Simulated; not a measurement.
Here is a crystal structure:

```
CELL_PARAMETERS angstrom
6.72226 0.00000 0.00000
0.00000 11.64329 0.00000
0.00000 0.00000 6.39383
ATOMIC_POSITIONS crystal
Ga 0.15412 0.17217 0.50929
Ga 0.65412 0.32783 0.50929
Ga 0.21570 0.50000 0.51623
Ga 0.83772 0.50000 0.97786
Ga 0.83541 0.16807 0.99827
Ga 0.33541 0.33193 0.99827
P 0.16704 0.16770 0.87573
P 0.66704 0.33230 0.87573
P 0.67329 0.00000 0.87696
P 0.28484 0.00000 0.35293
P 0.82459 0.17067 0.37013
P 0.32459 0.32933 0.37013
H 0.08993 0.00000 0.26076
Ga 0.65412 0.67217 0.50929
Ga 0.15412 0.82783 0.50929
Ga 0.71570 0.00000 0.51623
Ga 0.33772 0.00000 0.97786
Ga 0.33541 0.66807 0.99827
Ga 0.83541 0.83193 0.99827
P 0.66704 0.66770 0.87573
P 0.16704 0.83230 0.87573
P 0.17329 0.50000 0.87696
P 0.78484 0.50000 0.35293
P 0.32459 0.67067 0.37013
P 0.82459 0.82933 0.37013
H 0.58993 0.50000 0.26076
```

### Characterise the structure given above.

Chemical formula Ga$_{6}$P$_{6}$H. It belongs to space group Cm (No. 8) and has a base-centred monoclinic lattice. Atoms per cell: 26 (12 Ga, 12 P, 2 H). The H atoms are each bonded to one P at 1.44 Å. By contacts within bonding range, the coordination numbers are Ga 3 to 4 (mean 3.8) and P 4. The bonds build a three-dimensional framework.

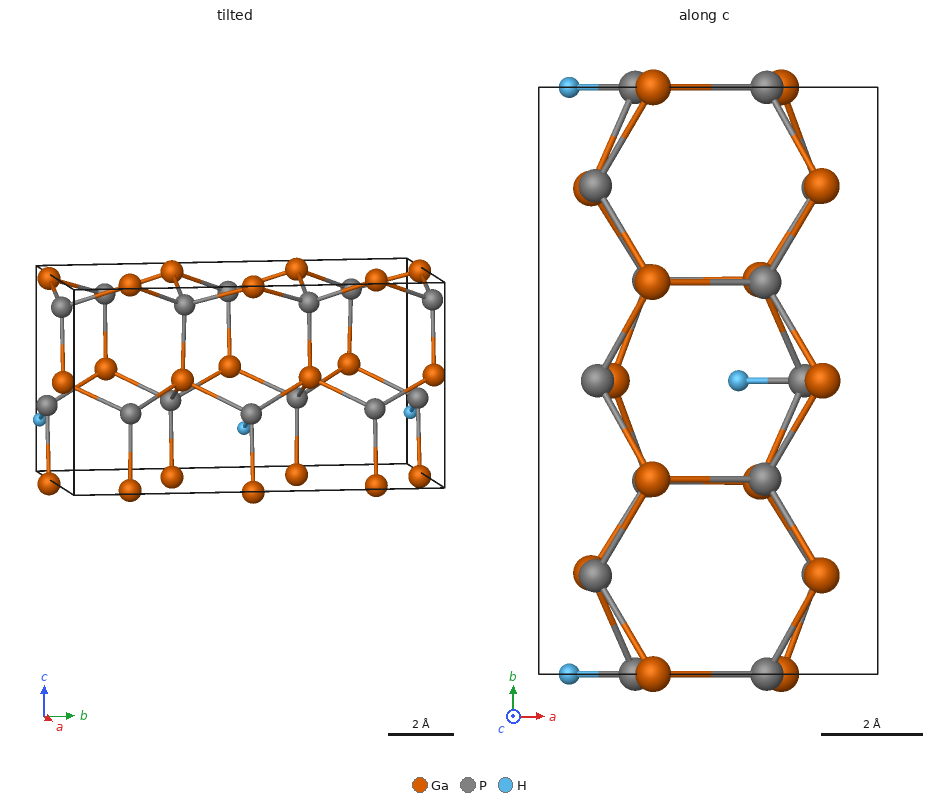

Crystal structure, ball-and-stick style, seen slightly off an axis and along the c axis. Thin lines show the conventional unit cell, with boundary atoms drawn in all their periodic places. Colours: gallium orange, phosphorus grey, hydrogen blue.

The structure comes from a structure listed in the Materials Project, repeated into a supercell with a point defect put in. Later steps of the study changed the cell or its atoms. It went into a calculation with the program.

Run time: the PBE path search behind this (13 atoms in its input) took 5.3 min of wall time on 4 threads of Arm Neoverse V1, with a peak memory of 1.3 GiB. Command: `dft run input.yaml --threads 4 --pin off --max-ram 10240MiB --backend cpu --events-out ev --progress --plain --runs-dir out`. The host was shared, and the program was a development build.
